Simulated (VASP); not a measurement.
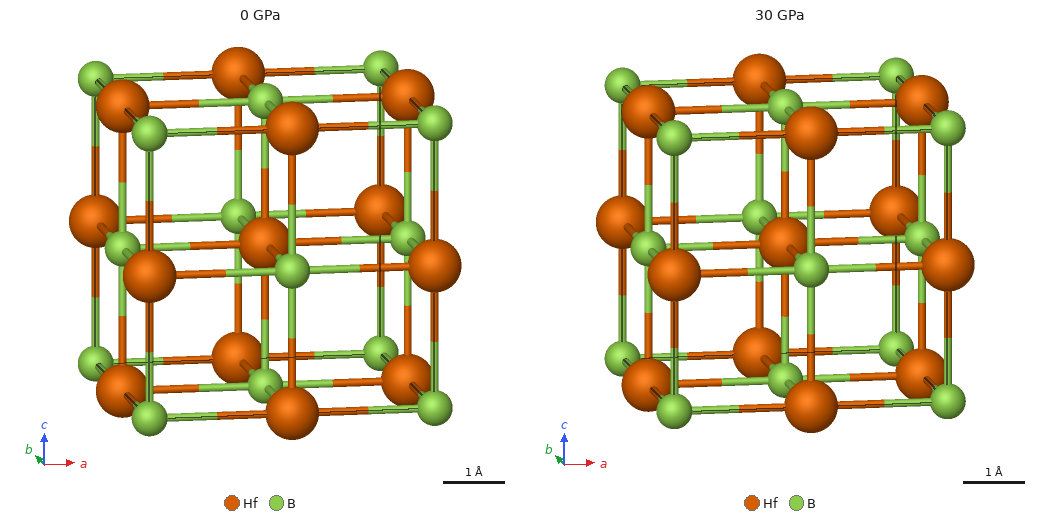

HfB, rock salt (NaCl type), space group Fm-3m (No. 225), relaxed (cell and atoms) under a series of hydrostatic pressures; the conventional cell is drawn at the lowest and the highest, to one scale (sticks follow a distance rule). The start was a structure as deposited in the Crystallography Open Database.

Alike in all runs: VASP 6.6.1; functional LDA; VASP's PAW LDA potentials, release 64 (Hf_pv, B); cutoff 600 eV; k mesh 10 × 10 × 10 on the run's cell of 2 atoms; occupations fermi-dirac, width 0.05 eV; no spin polarisation; no spin-orbit coupling.

| pressure (GPa) | volume (Å³/atom) | a (Å) |
| --- | --- | --- |
| -0.1 | 13.460 | 4.757 |
| 1.9 | 13.320 | 4.741 |
| 5.0 | ? | ? |
| 10.0 | 12.824 | 4.681 |
| 20.0 | 12.313 | 4.618 |
| 30.0 | 11.885 | 4.564 |

### Fit a third-order Birch-Murnaghan equation to the rows given and use it to fill in the volume that is left out.

The fit gives V0 = 13.45 Å³/atom, B0 = 190 GPa and B0′ = 3.9, which puts the volume at 5.0 GPa at 13.12 Å³/atom. The run gave volume 13.123 Å³/atom; a 4.717 Å.

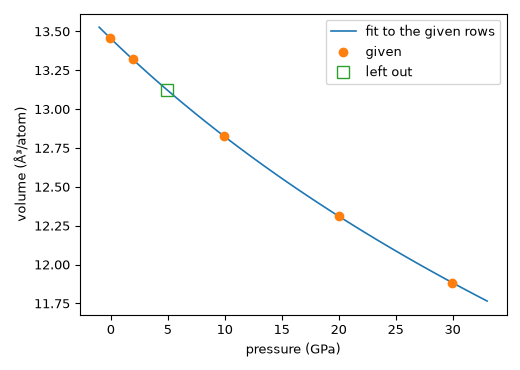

Volume against pressure, with the fit. The structure was kept in its own symmetry, so a change to another phase within this range wouldn't be seen.

Caveat: spin-orbit coupling is left out, which matters for Hf, if less for volumes and forces than for levels.

Time and hardware: 6 timed runs behind this (LDA cell relaxation; inputs of 2 atoms) took 18 to 32 s of wall time each (median 30 s), on one MPI rank of Intel Xeon Platinum 8488C (Sapphire Rapids). Launch command: `mpirun -np 1 vasp_std > vasp.out`. The hosts were shared with other jobs, which can slow a run.
